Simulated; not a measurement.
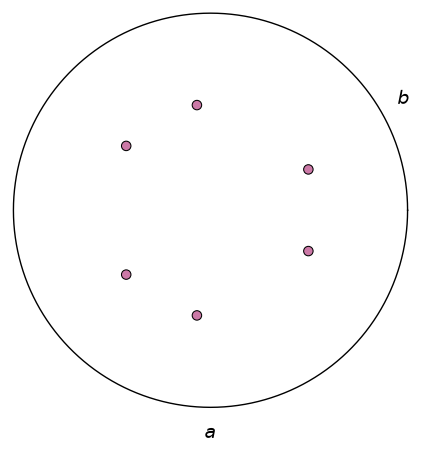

Stereographic projection: filled dots lie in the upper hemisphere, open rings in the lower. The c axis points at the viewer. The poles are all faces of one general form. Computed from the symmetry operations of a computed or model structure of composition Al2O3.

**Name the crystal class.**

3m (C3v), order 6, trigonal system: one threefold axis, three mirror planes.

**Which physical properties does it allow?**

It is not centrosymmetric; polar, so pyroelectricity and piezoelectricity are allowed; it is not chiral.

Run time: the PBE fixed-volume relaxation behind this (5 atoms in its input) needed 29 s of wall time on one thread (processor not recorded). The program was a development build.
